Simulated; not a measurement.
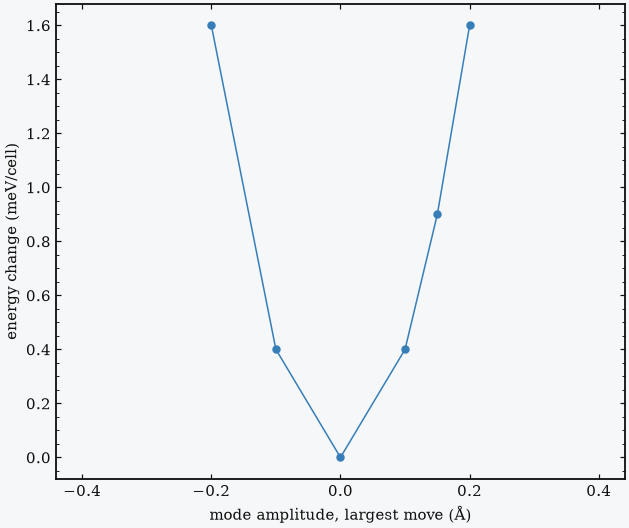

The figure shows the energy change against mode amplitude for InSe, space group P6_3/mmc (No. 194).

Starting cell:
```xyz
8
Lattice="4.0896 0.0000 0.0000 -2.0448 3.5417 0.0000 0.0000 0.0000 18.4030" Properties=species:S:1:pos:R:3 pbc="T T T"
In    0.0000    2.3611    3.1880
In    2.0448    1.1806   12.3895
In    0.0000    2.3611    6.0135
In    2.0448    1.1806   15.2150
Se    0.0000    2.3611   11.1185
Se    2.0448    1.1806    1.9170
Se    0.0000    2.3611   16.4860
Se    2.0448    1.1806    7.2845
```

Displacement pattern for amplitude 1 (x, y, z for each atom, in the order of the cell):
```tsv
atom	x	y	z
In1	-1.00	0.00	0.00
In2	1.00	0.00	0.00
In3	-1.00	0.00	0.00
In4	1.00	0.00	0.00
Se5	1.00	0.00	0.00
Se6	-1.00	0.00	0.00
Se7	1.00	0.00	0.00
Se8	-1.00	0.00	0.00
```

Computed with an electronic-structure code: a normal mode of the cell frozen into a crystal at growing amplitude, by plane-wave density functional theory with PAW datasets, free energies less that of the undisturbed cell; scalar-relativistic. Level: PBE, no spin polarisation.

- wave cutoff: 420 eV
- k mesh: 12×12×2
- occupations: Gaussian
- smearing width: 0.05 eV
- k shift: (0, 0, 0) (mesh steps)
- start: relaxed

The points at mode amplitude −0.3, −0.1, 0.2 and 0.4 follow from computed ones by symmetry.

The points at mode amplitude −0.40 Å, −0.30 Å, 0.25 Å, 0.30 Å, 0.35 Å and 0.40 Å are left out of the plot. What values does the calculation give there?

```tsv
mode amplitude, largest move (Å)	energy change (meV/cell)
-0.40	6.1
-0.30	3.6
0.25	2.5
0.30	3.6
0.35	4.8
0.40	6.1
```

Cost: 8 of the runs behind this (PBE single point; inputs of 8 atoms) needed 34 to 83 s of wall time each (median 61 s), on 2 threads of Arm Neoverse V2 or Intel Xeon at 2.5 GHz (Skylake/Cascade Lake). Launch command: `dft run input.yaml --threads 2 --pin off --max-ram 5120MiB --backend cpu --events-out ev --progress --plain --runs-dir out`. The hosts were shared with other jobs. The program was a development build.
